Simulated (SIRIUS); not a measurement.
## Energy of CuCl along an even scaling of the cell

System: CuCl (4 atoms in the cell).
Method: Kohn-Sham DFT of a periodic cell, PBEsol, dojo-sr-pbesol-0.4.1-standard, no spin polarisation (SIRIUS 7.12.0).

The 7 runs differ only in the geometry, by an even scaling of the cell at fixed fractional positions. The structure derives from an entry of the Crystallography Open Database.

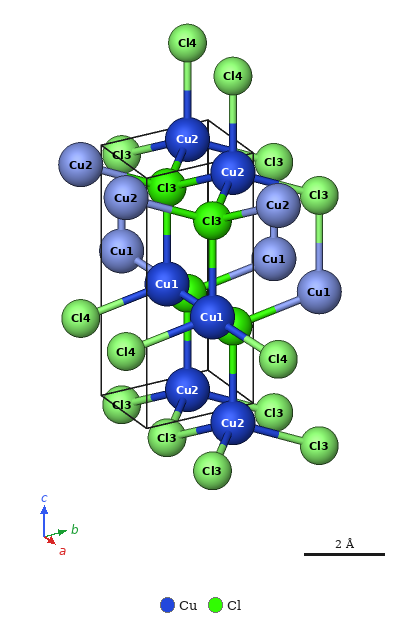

Figure 1. The structure of run 4 (ball-and-stick view of the cell of the calculation, repeated 2 × 1 × 1, seen slightly off an axis; neighbours outside the cell are drawn fainter; atoms are numbered from 1 in the order of the input). An atom can appear more than once, as a periodic image.

### Input of run 4
```
{
  "control": {
    "processing_unit": "cpu",
    "verbosity": 2,
    "num_bands_to_print": 37,
    "print_forces": true,
    "print_stress": true
  },
  "parameters": {
    "electronic_structure_method": "pseudopotential",
    "xc_functionals": ["XC_GGA_X_PBE_SOL", "XC_GGA_C_PBE_SOL"],
    "gk_cutoff": 9.6,
    "pw_cutoff": 19.2,
    "ngridk": [8, 8, 4],
    "shiftk": [0, 0, 0],
    "smearing": "fermi_dirac",
    "smearing_width": 0.0018374661,
    "num_bands": 37,
    "num_mag_dims": 0,
    "num_dft_iter": 100,
    "energy_tol": 1e-08,
    "density_tol": 1e-06
  },
  "iterative_solver": {
    "type": "davidson",
    "min_tolerance": 1e-10
  },
  "mixer": {
    "type": "anderson",
    "beta": 0.7,
    "max_history": 8
  },
  "settings": {
    "tol_ne": 1e-10,
    "pseudo_grid_cutoff": 6.5
  },
  "unit_cell": {
    "lattice_vectors": [
      [7.388829147287, 0.0, 0.0],
      [-3.694414573643, 6.398913745779, 0.0],
      [0.0, 0.0, 12.132041720097]
    ],
    "atom_coordinate_units": "lattice",
    "atom_types": ["Cu", "Cl"],
    "atom_files": {
      "Cl": "Cl.json",
      "Cu": "Cu.json"
    },
    "atoms": {
      "Cu": [
        [0.6666666667, 0.3333333333, 0.5],
        [0.3333333333, 0.6666666667, 0.0]
      ],
      "Cl": [
        [0.6666666667, 0.3333333333, 0.885],
        [0.3333333333, 0.6666666667, 0.385]
      ]
    }
  }
}
```

Command:
```bash
upf_to_json Cl.upf
upf_to_json Cu.upf
OMP_NUM_THREADS=4 sirius.scf --input=sirius.json --output=out.json --task=0
```

Run 5 differs from it as follows:
```diff
-      [7.388829147287, 0.0, 0.0],
-      [-3.694414573643, 6.398913745779, 0.0],
-      [0.0, 0.0, 12.132041720097]
+      [7.437763216756, 0.0, 0.0],
+      [-3.718881608378, 6.441291893095, 0.0],
+      [0.0, 0.0, 12.212388708826]
```

### Results, with one run withheld

| run | volume per atom (Å³) | free energy per atom, from the lowest run given (meV) | pressure (GPa) | gap on the mesh (eV) |
| --- | --- | --- | --- | --- |
| 1 | 19.975 | 0.00 | −3.77 | 0.43 |
| 2 | 20.400 | 11.08 | −4.60 | 0.39 |
| 3 | 20.825 | 24.21 | −5.31 | 0.36 |
| 4 | 21.250 | 39.11 | −5.93 | 0.33 |
| 5 | 21.675 | ? | ? | ? |
| 6 | 22.100 | 73.27 | −6.92 | 0.28 |
| 7 | 22.525 | 92.13 | −7.31 | 0.26 |

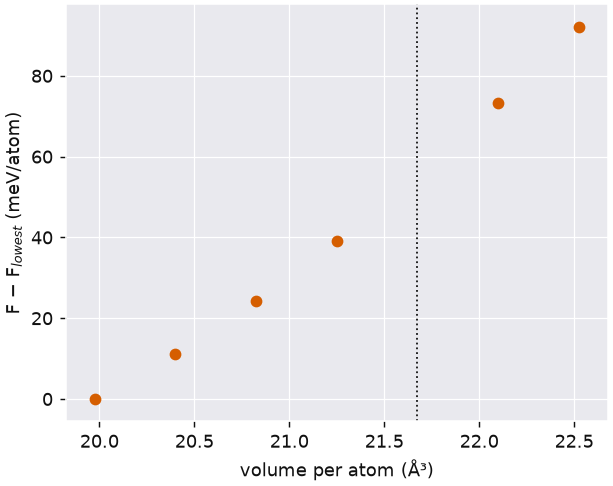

Figure 2. Free energy per atom of the runs given; the dotted line marks run 5.

Fit the runs given and predict run 5.

A cubic polynomial in V^(−2/3) (the Birch–Murnaghan form), fitted to the 6 runs given, misses them by under 0.01 meV per atom. With x = V^(−2/3) − 0.13077 Å⁻², it reads F = 35.33 − 8745 x + 3.4089e+05 x² + 1.6381e+06 x³ (meV per atom). At run 5 it gives 55.53 meV per atom, and the run itself gives 55.53. The slope of the fit gives a pressure −dF/dV of −6.45 GPa there, and the run prints −6.47 GPa. The fit has no minimum inside this range. The gap on the mesh goes, without turning, from 0.43 eV in run 1 to 0.26 eV in run 7; run 5 has 0.31 eV. These are gaps of this functional on this mesh, which can miss the band edges; they aren't the measured gap.

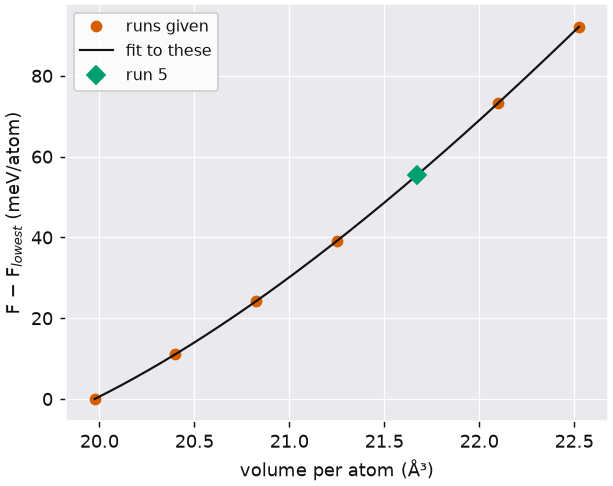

Figure 3. The fit and the withheld run.

### Some lines of the output (run 5)
```
[...]
[find] band gap (eV)                  :       0.30633548
[find] Efermi                         :       0.23916991
[find] Total energy                   :    -411.67511374 (Ha),    -823.35022748 (Ry)
[find] Free energy (E-TS)             :    -411.67512850 (Ha),    -823.35025700 (Ry)
[find] band gap (eV)                  :       0.30634721
[find] Efermi                         :       0.23917078
[find] Free energy (E-TS)             :    -411.67512850 (Ha),    -823.35025701 (Ry)
[find] band gap (eV)                  :       0.30634896
[find] Efermi                         :       0.23917027
[find] Total energy                   :    -411.67511375 (Ha),    -823.35022749 (Ry)
[find] band gap (eV)                  :       0.30637974
[find] Efermi                         :       0.23916989
[find] band gap (eV)                  :       0.30637761
[find] Efermi                         :       0.23916999
```

Timing: 7 timed runs behind this (PBEsol single point; inputs of 4 atoms) needed 81 s to 3 min of wall time each (median 2.4 min), on 4 threads of AMD EPYC 7R43 (Zen 3). The hosts were shared, so the times are rough.
